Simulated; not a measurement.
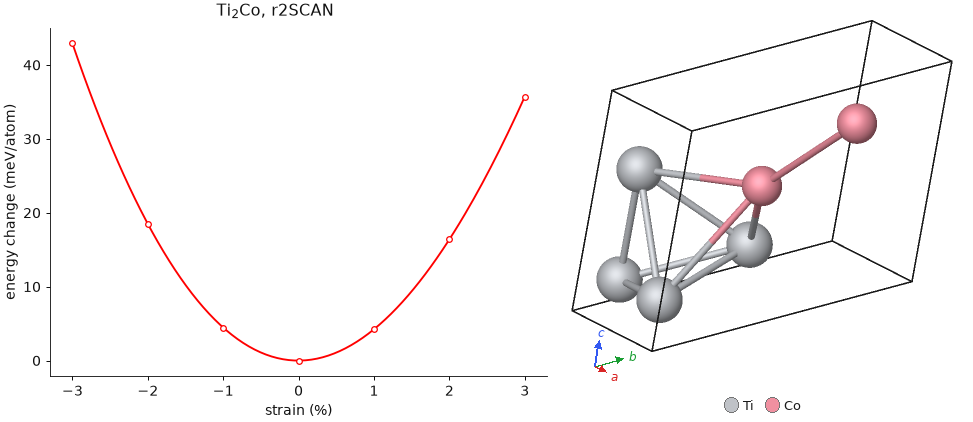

The figure shows the energy change against strain for Ti₂Co, space group Fd-3m (No. 227). The cell is drawn beside the plot.

Structure:
```xyz
6
Lattice="0.0000 3.5645 3.5645 3.5645 0.0000 3.5645 3.5645 3.5645 0.0000" Properties=species:S:1:pos:R:3 pbc="T T T"
Ti    0.8911    0.8911    0.8911
Ti    0.8911    2.6733    2.6733
Ti    2.6733    2.6733    0.8911
Ti    2.6733    0.8911    2.6733
Co    3.5645    3.5645    3.5645
Co    5.3467    5.3467    5.3467
```

Method: energy, stress and cell of a relaxed crystal along a series of strains, atoms and what the cell freedom names relaxed within the symmetry; stress is positive in compression; plane waves with PAW datasets, Γ-centred k mesh; energies extrapolated to zero smearing. Level: r2SCAN, collinear spin. The state reached is ferromagnetic.

```csv
setting,value
wave cutoff,500 eV
k mesh,10×10×10
occupations,Gaussian
smearing width,0.1 eV
strain kind,isotropic
cell freedom,"cell held, all vectors scaled"
```

From this curve and the settings, what does the calculation give for the stress xx at the same points?

The stress xx falls from 11.20 GPa at strain −3 % to −7.48 GPa at 3 %, and changes sign near 0 %.

```json
{"strain (%)": "-3", "stress xx (GPa)": "11.20"}
{"strain (%)": "-2", "stress xx (GPa)": "7.01"}
{"strain (%)": "-1", "stress xx (GPa)": "3.30"}
{"strain (%)": "0", "stress xx (GPa)": "0.03"}
{"strain (%)": "1", "stress xx (GPa)": "-2.84"}
{"strain (%)": "2", "stress xx (GPa)": "-5.33"}
{"strain (%)": "3", "stress xx (GPa)": "-7.48"}
```

Note: state may not be the lowest.

Run times: 7 timed runs behind this (r2SCAN single point; inputs of 6 atoms) took 48 s to 5.7 min of wall time each (median 2 min), on one thread of AMD EPYC 9R45 (Zen 5) or Intel Xeon at 2.7 GHz. Launch command: `dft run input.yaml --threads 1 --pin off --max-ram 2560MiB --backend cpu --events-out ev --progress --plain --runs-dir out`. The hosts were shared, so the times are rough. The program was a development build.
